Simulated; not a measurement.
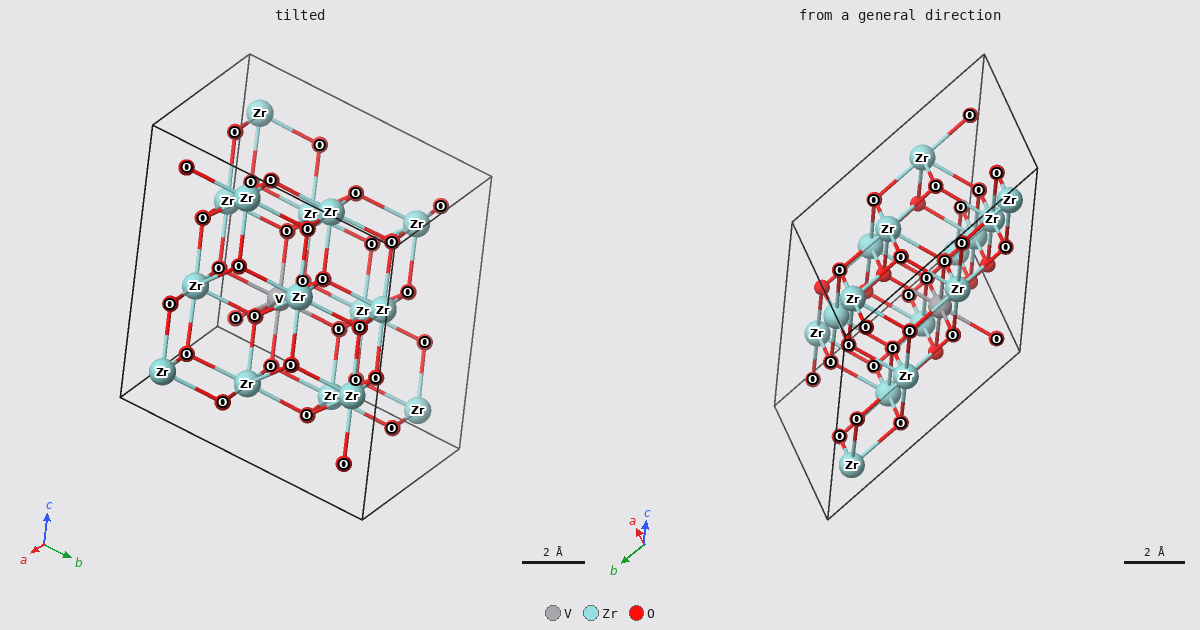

Ball-and-stick drawing of the structure, looking slightly off an axis and from a general direction. The parallelepiped is the supercell. The host is ZrO2, in a cell of 48 sites, and the cell carries a charge of -1.

Describe the defect.

Answer. Vanadium on a zirconium site (a substitutional impurity). It is bonded to eight O in a cubic arrangement at about 2.2 Å. Not all metal-metal contacts are counted.

Method: DFT PBE, scalar-relativistic, plane waves, PAW; a 420 eV plane-wave basis, 2×2×2 k-mesh, Gaussian smearing of 0.01 eV, collinear spins.

Does the defective cell carry a moment?

Answer. Yes, 2.0 μB in the cell.

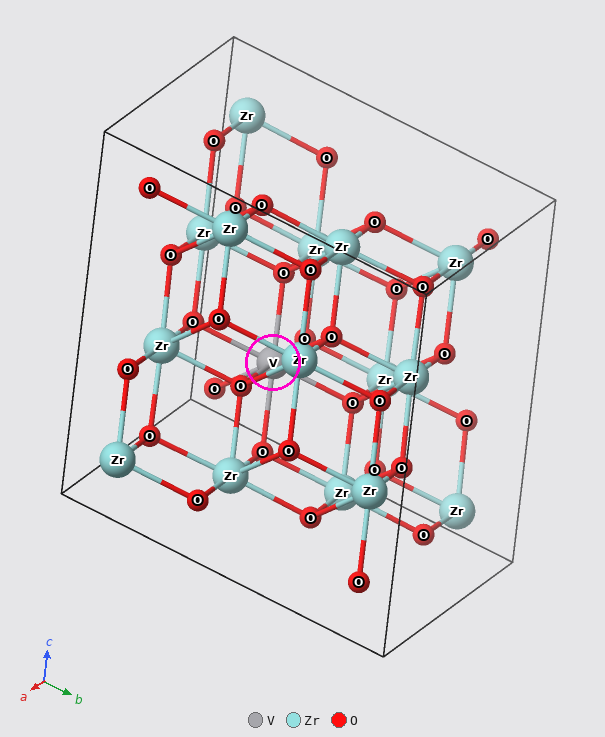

The same cell with a ring at the defect's site.

The atoms were relaxed in the host's cell with DFT PBE, scalar-relativistic, plane waves, PAW.

Run time: a run of the PBE relaxation behind this (48 atoms in its input) took 90 s on 4 threads of Arm Neoverse V1, with a peak memory of 2.3 GiB. The machine was shared with other jobs. The program was a development build.
